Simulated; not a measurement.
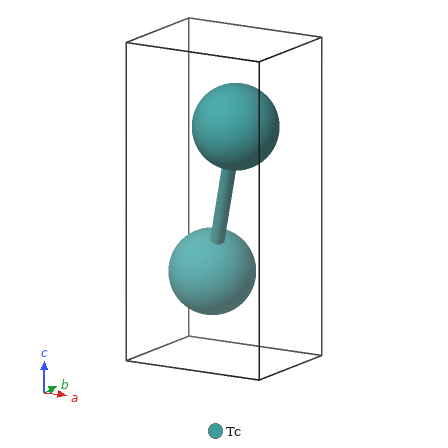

System: Tc, space group P6_3/mmc (No. 194). The picture shows the conventional cell.

Starting cell:
```xyz
2
Lattice="2.7400 0.0000 0.0000 -1.3700 2.3729 0.0000 0.0000 0.0000 4.3980" Properties=species:S:1:pos:R:3 pbc="T T T"
Tc    0.0000    1.5819    1.0995
Tc    1.3700    0.7910    3.2985
```

Input of one of the runs behind the figure:
```
crystal:
  lattice:
    - [2.7491032279, 0.0, 0.0]
    - [-1.3745516139, 2.380793233, 0.0]
    - [0.0, 0.0, 4.412611403]
  atoms:
    - { symbol: Tc, position: [0.3333333333, 0.6666666667, 0.25] }
    - { symbol: Tc, position: [0.6666666667, 0.3333333333, 0.75] }
kpoints:
  mp_grid: { grid: [17, 17, 9] }
scf:
  occupations: { method: fermi_dirac, width: 0.08 }
hamiltonian:
  xc: lda
  pseudopotentials: { kind: paw }
output:
  forces: true
  stress: true
  eigenvalues: true
  efg: { contact_densities: true }
```

Run as:
```bash
dft run input.yaml --threads 1 --pin off --max-ram 3072MiB --backend cpu --events-out ev --progress --plain --runs-dir out
```

Calculation: periodic Kohn-Sham DFT of a crystal at fixed atoms, scaled to the stated factor times the given cell; pressure positive in compression. Level: LDA.

```csv
setting,value
method,frozen-core PAW
relativity,scalar
k mesh,17×17×9
occupations,Fermi–Dirac
smearing width,0.08 eV
wave cutoff,500 eV
PAW set,soft_2
```

V(given) is 14.30 Å³/atom.

What does the calculation give for the pressure and largest field gradient Vzz against V/V(given)? The V/V(given) takes the values 0.94, 0.96, 0.98, 0.99, 1.01, 1.02, 1.04, 1.06.

The pressure falls from 9.0 GPa at V/V(given) 0.94 to −26.4 GPa at 1.06, and changes sign near 0.96. The largest field gradient Vzz falls from −1.630 1e21 V/m² at V/V(given) 0.94 to −1.691 1e21 V/m² at 1.06. The volume at zero pressure from a fit of the pressures is 13.8 Å³/atom. The bulk modulus from that fit is 342 GPa.

| V/V(given) | pressure (GPa) | largest field gradient Vzz (1e21 V/m²) |
| --- | --- | --- |
| 0.94 | 9.0 | −1.630 |
| 0.96 | 1.3 | −1.648 |
| 0.98 | −5.6 | −1.664 |
| 0.99 | −8.7 | −1.671 |
| 1.01 | −14.5 | −1.683 |
| 1.02 | −17.2 | −1.687 |
| 1.04 | −22.0 | −1.691 |
| 1.06 | −26.4 | −1.691 |

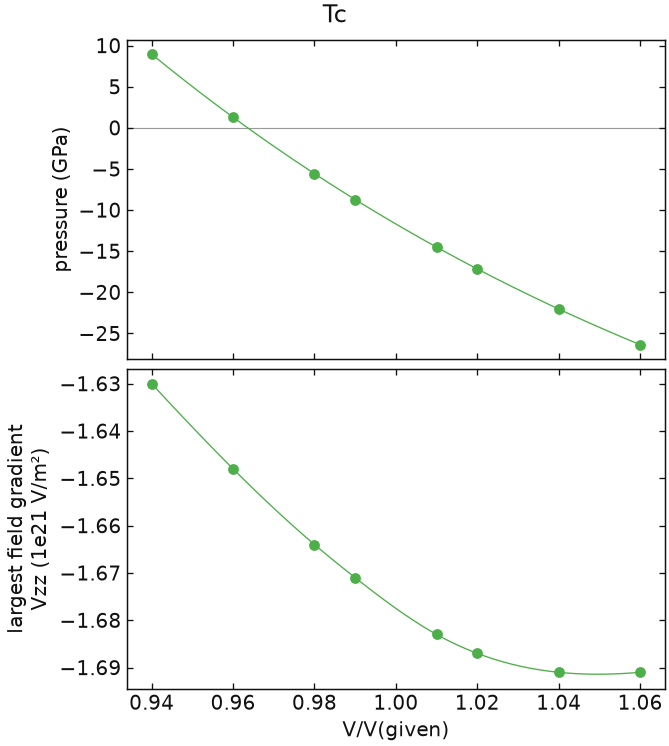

Note: PAW files made with PBE; field gradient without spin-orbit coupling on heavy atoms; no gap: field gradients move with the k mesh; the atomic fractions, and in a volume scan the shape, are frozen while scaling, which makes layered, chain and framework solids too stiff.

Run times: 8 timed runs behind this (inputs of 2 atoms) needed 4.4 to 6.4 s of wall time each (median 5.3 s), on one thread of Intel Xeon Platinum 8375C (Ice Lake). The hosts were shared, and the program was a development build.
